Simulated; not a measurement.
# WTe₂ (charge −0.5): single-point calculation

The run: single-point calculation of WTe₂ (P-6m2, 3 atoms in the cell, total charge −0.5). Method and program: DFT PBE, scalar-relativistic, plane waves, PAW.

The structure derives from a Materials Project entry. The run did not end well. Figures and captions count atoms from 1; the log counts them from 0 in places.

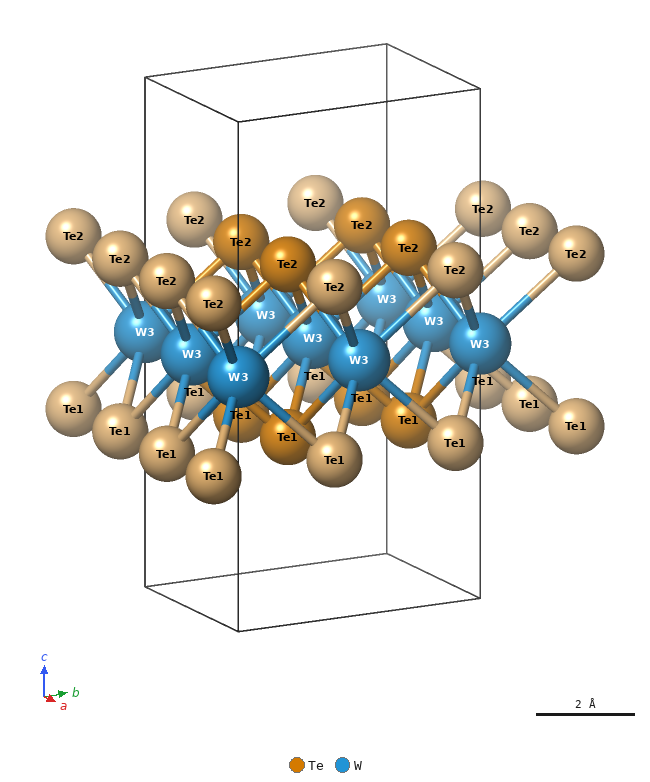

The structure as given in the input (ball-and-stick view of the 2 × 2 repeat of the cell, with the vacuum cut short, seen slightly off an axis; neighbours outside the cell are drawn fainter; atoms are numbered from 1 in the order of the input).

## Input
```yaml
crystal:
  lattice:
    - [3.560595159, 0.0, 0.0]
    - [-1.7802975795, 3.0835658603, 0.0]
    - [0.0, 0.0, 17.38239018]
  atoms:
    - { symbol: Te, position: [0.33333333, 0.66666667, 0.89683313] }
    - { symbol: Te, position: [0.33333333, 0.66666667, 0.10316687] }
    - { symbol: W, position: [0.0, 0.0, 0.0] }
total_charge: -0.5
basis:
  ecutwfc: 420
  fft_grid_basis: typed
kpoints:
  mp_grid: { grid: [9, 9, 2] }
hamiltonian:
  xc: pbe
scf:
  occupations: { method: gaussian, width: 0.05 }
output:
  forces: true
  stress: true
  eigenvalues: true
  bader: true
  write_density: true
  volumetric_format: npy
```

Machine: 1 thread of AMD EPYC (Zen 3), 192 GiB of memory available, shared host.

Launch command:
```bash
dft run input.yaml --threads 1 --pin off --max-ram 2560MiB --backend cpu --events-out ev --progress --plain --runs-dir out
```

## What the program printed
```
Engine: dft, x86_64-unknown-linux-gnu
Pseudopotentials: kind: paw
Pseudopotential: Te, paw, valence charge 16, recommended cutoff 420 eV (normal), Te.paw
Pseudopotential: W, paw, valence charge 14, recommended cutoff 420 eV (normal), W.paw
Functional definition: PBE
  parameter kappa = 0.804
  parameter beta = 0.06672455060314922
  exchange = pbe_x(kappa = kappa, mu = beta*pi^2/3)
  correlation = pbe_c(beta = beta)
Crystal: 3 atoms, lattice volume = 190.847 Å³
Basis set: ecut = 420 eV, 3677 PW (Γ), exchange–correlation on 48×48×240 points (8 copies of the dense FFT grid, shifted against one another)
Bands: 28, of which v1, the nominal top of the filled ones, is band 23 counted from 1 (22 counted from 0)
Symmetry: 12 space group operations
Space group: P-6m2 (ITA 187), of the structure as read, at distance tolerance 5.8e-5 Å
k-points: 24 of 162 (time reversal used)
Non-local potential: Te, projectors of the file, l = 0: 2, l = 1: 2, l = 2: 2, l = 3: 2
Non-local potential: W, projectors of the file, l = 0: 3, l = 1: 2, l = 2: 2, l = 3: 1
PAW form: soft (Blöchl's): semilocal exchange-correlation on the pseudo side does not see the compensation charge
PAW one-centre angular grid: Te, 590 points (default); XC on 64 Gauss nodes
PAW one-centre angular grid: W, 590 points (default); XC on 64 Gauss nodes
Initial density: superposition of atomic densities (neutral atoms scaled as one to the charged cell's electrons: chi_scale 0, normalization atom), corrected by the library's trained network
Initial wavefunctions: pseudopotential atomic-orbital guess
Functional: x = pbe(κ = 0.804, μ = 0.2195149727645171), c = pbe(β = 0.06672455060314922)
SCF iter   1: F=—  HF=-24355.998124 eV  |F-HF|=—  |Δ(HF+E_count)|=         —  Δρ=7.86e-2  dr2=3.88e2  ethr=1.77e-3  ⟨swp⟩=6.5  Hψ=3065  notcnv=0
preconditioner: auto → LDOS  [metal: Δε(μ)=0.019 eV  Ē_g=5.347 eV  σ=0.050 eV  W_gap=0.21  n_scr=28 (ndim 8)  ℏωp=11.6 eV  f_vac=0.580  D(μ)=2.53/eV (n_scr^D=8)  β→1.0]
SCF iter   2: F=—  HF=-24350.186528 eV  |F-HF|=—  |Δ(HF+E_count)|=    5.81e0  Δρ=8.39e-2  dr2=4.94e1  ethr=1.77e-3  ⟨swp⟩=6.8  Hψ=2667  notcnv=0  defer=17
SCF iter   3: F=—  HF=-24348.725401 eV  |F-HF|=—  |Δ(HF+E_count)|=    1.46e0  Δρ=4.50e-2  dr2=2.51e1  ethr=1.77e-3  ⟨swp⟩=6.6  Hψ=2365  notcnv=0  defer=17
SCF iter   4: F=—  HF=-24348.496974 eV  |F-HF|=—  |Δ(HF+E_count)|=   2.28e-1  Δρ=1.27e-2  dr2=9.94e0  ethr=1.77e-3  ⟨swp⟩=6.0  Hψ=2060  notcnv=0  defer=12
SCF iter   5: F=—  HF=-24345.128024 eV  |F-HF|=—  |Δ(HF+E_count)|=    3.37e0  Δρ=7.41e-3  dr2=4.84e0  ethr=1.77e-3  ⟨swp⟩=3.7  Hψ=1189  notcnv=0  defer=12
SCF iter   6: F=—  HF=-24343.263060 eV  |F-HF|=—  |Δ(HF+E_count)|=    1.86e0  Δρ=4.22e-3  dr2=1.42e0  ethr=1.77e-3  ⟨swp⟩=5.2  Hψ=1164  notcnv=0  defer=11
SCF iter   7: F=—  HF=-24343.263283 eV  |F-HF|=—  |Δ(HF+E_count)|=   2.22e-4  Δρ=7.66e-3  dr2=3.77e0  ethr=1.77e-3  ⟨swp⟩=4.8  Hψ=1507  notcnv=0  defer=10  recentre
SCF iter   8: F=—  HF=-24342.925587 eV  |F-HF|=—  |Δ(HF+E_count)|=   3.38e-1  Δρ=3.41e-3  dr2=8.81e-1  ethr=1.77e-3  ⟨swp⟩=5.2  Hψ=1572  notcnv=0  defer=12
SCF iter   9: F=—  HF=-24342.826225 eV  |F-HF|=—  |Δ(HF+E_count)|=   9.94e-2  Δρ=4.36e-3  dr2=1.42e0  ethr=1.77e-3  ⟨swp⟩=3.5  Hψ=1018  notcnv=0  defer=9
SCF iter  10: F=—  HF=-24342.817114 eV  |F-HF|=—  |Δ(HF+E_count)|=   9.11e-3  Δρ=3.12e-3  dr2=6.90e-1  ethr=1.77e-3  ⟨swp⟩=2.9  Hψ=828  notcnv=0  defer=7
SCF iter  11: F=—  HF=-24342.768074 eV  |F-HF|=—  |Δ(HF+E_count)|=   4.90e-2  Δρ=3.55e-4  dr2=1.44e-3  ethr=1.48e-3  ⟨swp⟩=1.3  Hψ=769  notcnv=0  defer=7
SCF iter  12: F=—  HF=-24342.767743 eV  |F-HF|=—  |Δ(HF+E_count)|=   3.32e-4  Δρ=4.17e-4  dr2=1.01e-2  ethr=3.10e-6  ⟨swp⟩=2.2  Hψ=927  notcnv=0  defer=10
SCF iter  13: F=—  HF=-24342.767217 eV  |F-HF|=—  |Δ(HF+E_count)|=   5.25e-4  Δρ=2.32e-4  dr2=5.13e-4  ethr=3.10e-6  ⟨swp⟩=1.2  Hψ=671  notcnv=0  defer=10
SCF iter  14: F=—  HF=-24342.767378 eV  |F-HF|=—  |Δ(HF+E_count)|=   1.61e-4  Δρ=1.68e-4  dr2=8.41e-4  ethr=1.10e-6  ⟨swp⟩=1.4  Hψ=698  notcnv=0  defer=10
SCF iter  15: F=—  HF=-24342.767797 eV  |F-HF|=—  |Δ(HF+E_count)|=   4.19e-4  Δρ=3.66e-4  dr2=9.28e-3  ethr=1.10e-6  ⟨swp⟩=2.2  Hψ=765  notcnv=0  defer=10  recentre
SCF iter  16: F=—  HF=-24342.767431 eV  |F-HF|=—  |Δ(HF+E_count)|=   3.66e-4  Δρ=1.49e-4  dr2=1.14e-3  ethr=1.10e-6  ⟨swp⟩=1.1  Hψ=664  notcnv=0  defer=10
SCF iter  17: F=—  HF=-24342.767384 eV  |F-HF|=—  |Δ(HF+E_count)|=   4.69e-5  Δρ=9.71e-5  dr2=4.92e-4  ethr=1.10e-6  ⟨swp⟩=1.2  Hψ=665  notcnv=0  defer=10
SCF iter  18: F=—  HF=-24342.767353 eV  |F-HF|=—  |Δ(HF+E_count)|=   3.07e-5  Δρ=4.35e-5  dr2=1.15e-4  ethr=1.06e-6  ⟨swp⟩=1.2  Hψ=665  notcnv=0  defer=10
SCF iter  19: F=—  HF=-24342.767343 eV  |F-HF|=—  |Δ(HF+E_count)|=   1.03e-5  Δρ=2.17e-5  dr2=3.24e-5  ethr=2.47e-7  ⟨swp⟩=1.0  Hψ=687  notcnv=0  defer=10
SCF iter  20: F=—  HF=-24342.767376 eV  |F-HF|=—  |Δ(HF+E_count)|=   3.29e-5  Δρ=9.13e-6  dr2=4.85e-6  ethr=6.96e-8  ⟨swp⟩=1.2  Hψ=692  notcnv=0  defer=10
SCF iter  21: F=—  HF=-24342.767375 eV  |F-HF|=—  |Δ(HF+E_count)|=   4.14e-7  Δρ=6.16e-6  dr2=2.64e-6  ethr=1.04e-8  ⟨swp⟩=1.7  Hψ=724  notcnv=0  defer=10
SCF iter  22: F=—  HF=-24342.767375 eV  |F-HF|=—  |Δ(HF+E_count)|=   3.47e-7  Δρ=2.62e-6  dr2=4.24e-7  ethr=5.69e-9  ⟨swp⟩=1.3  Hψ=669  notcnv=0  defer=10
SCF iter  23: F=-24342.767375 eV  HF=-24342.767375 eV  |F-HF|=1.43e-8  |Δ(HF+E_count)|=   7.10e-8  Δρ=4.40e-7  dr2=1.61e-8  ethr=2.15e-10  ⟨swp⟩=7.9  Hψ=3258  notcnv=0
SCF 1 converged in 23 iterations: F = -24342.767375 eV  dr2 = 1.61e-8
```

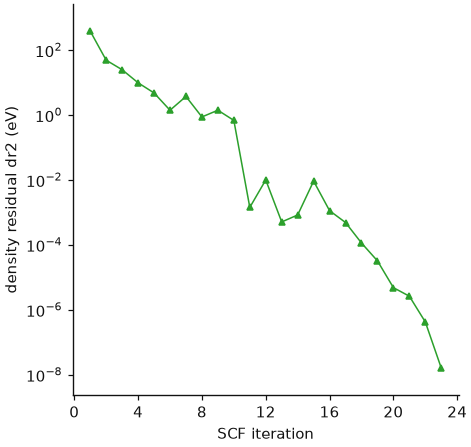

Convergence of the self-consistent field: density residual dr2 against the SCF iteration. The run ended after 23 iterations.

```
  greatest PAW one-centre occupation: 0.999 electrons in one spin orbital (limit 2), on the W atom at site 2 (counted from 0), in its partial waves of l = 0
```

## Outcome

```json
{"quantity": "outcome", "value": "stopped at the time limit"}
{"quantity": "space group (tolerance 0.01 Å)", "value": "P-6m2 (187)"}
{"quantity": "wall time", "value": "4.7 min"}
{"quantity": "peak memory", "value": "0.47 GiB"}
```

## What went wrong

The run was cut off by its time limit, so the output is incomplete.
